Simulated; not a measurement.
System: H lifted off a slab of content Mo₃S₆.

The given structure:
```yaml
crystal:
  lattice:
    - [3.12040, 0.00000, 0.00000]
    - [-1.56020, 6.15230, 0.00000]
    - [0.00000, 0.00000, 25.65980]
  atoms:
    - { symbol: S, position: [0.89272, 0.78544, 0.33126] }
    - { symbol: Mo, position: [0.53216, 0.06431, 0.35685] }
    - { symbol: S, position: [0.17159, 0.34318, 0.38244] }
    - { symbol: S, position: [0.42488, 0.84975, 0.43544] }
    - { symbol: Mo, position: [0.06343, 0.12684, 0.45604] }
    - { symbol: S, position: [0.70474, 0.40947, 0.48620] }
    - { symbol: S, position: [0.96287, 0.92574, 0.54113] }
    - { symbol: Mo, position: [0.60286, 0.20572, 0.55886] }
    - { symbol: S, position: [0.17302, 0.34604, 0.61720] }
    - { symbol: H, position: [0.33968, 0.17937, 0.63917] }
```

One of the inputs:
```
crystal:
  lattice:
    - [3.1204068985, 0.0, 0.0]
    - [-1.5602034492, 6.1523257957, 0.0]
    - [0.0, 0.0, 25.6597815141]
  atoms:
    - { symbol: S, position: [0.8927216587, 0.7854433174, 0.3312576919] }
    - { symbol: Mo, position: [0.532155393, 0.0643107859, 0.3568487551] }
    - { symbol: S, position: [0.1715891272, 0.3431782543, 0.3824398182] }
    - { symbol: S, position: [0.4248770516, 0.8497541032, 0.4354374436] }
    - { symbol: Mo, position: [0.0634283179, 0.1268429315, 0.4560351157] }
    - { symbol: S, position: [0.7047428115, 0.4094654124, 0.4861970894] }
    - { symbol: S, position: [0.9628665561, 0.9257405526, 0.5411345583] }
    - { symbol: Mo, position: [0.6028601598, 0.205722103, 0.5588565878] }
    - { symbol: S, position: [0.1730160878, 0.3460381128, 0.6172031673] }
    - { symbol: H, position: [0.3396827545, 1.1793714461, 0.6664526403] }
basis:
  ecutwfc: 420
kpoints:
  mp_grid: { grid: [10, 5, 1] }
hamiltonian:
  xc: pbesol
scf:
  occupations: { method: gaussian, width: 0.1 }
output:
  forces: true
  stress: true
  eigenvalues: true
  write_density: true
  write_potential: true
  elf: true
  volumetric_format: npy
efield:
  axis: 3
  dipole_correction: true
  ramp_width: 0.04
```

Command:
```bash
dft run input.yaml --threads 4 --pin off --max-ram 10240MiB --backend cpu --events-out ev --progress --plain --runs-dir out
```

Calculation: energy and normal force of an adatom against its height over the highest atom of the given rigid slab, above the lowest point of a coarse grid of places, energies count from that point, plane waves with PAW datasets, Γ-centred k mesh. Level: PBEsol, no spin polarisation.

```csv
setting,value
wave cutoff,420 eV
k mesh,10×5×1
occupations,Gaussian
smearing width,0.1 eV
boundary,dipole corrected
adsorbate,H
```

What does the calculation give for the energy and force along normal against height? The height takes the values 0.014, 0.264, 0.564, 0.864, 1.264, 1.764, 2.564, 3.564 Å.

The energy is 0.590 eV at height 0.014 Å and 2.381 eV at 3.564 Å; the lowest computed point is at height 0.564 Å (0.000 eV), and no other minimum shows. The force along normal goes from 2.144 eV/Å at height 0.014 Å to −0.038 eV/Å at 3.564 Å, not monotonically, with a low of −1.852 eV/Å at 1.264 Å, and changes sign near 0.6 Å.

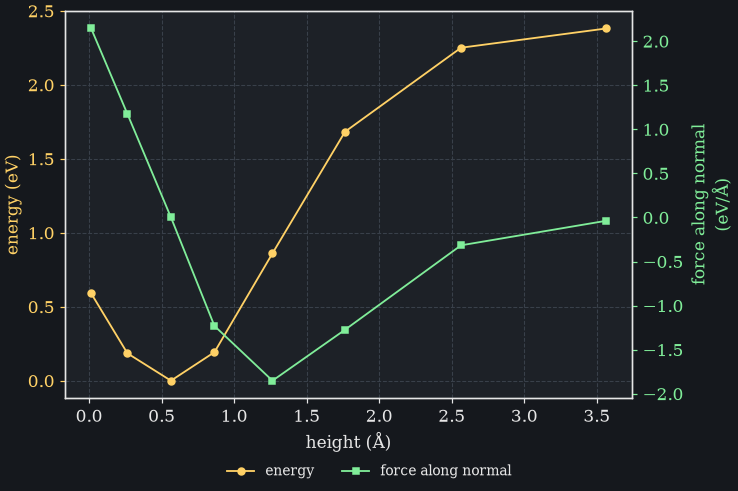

Caveats: no spin polarisation, a magnetic state may lie lower; without spin the lifted atom lies too high; xc potential rough in thin density.

Wall times with 10 atoms in the input: PBEsol single point (7 runs), 18 to 21 s each; PBEsol relaxation, 60 s. They ran on 4 threads of Intel Xeon Platinum 8259CL (Skylake/Cascade Lake). Each time covers all that its run computed. The hosts were shared, and the program was a development build.
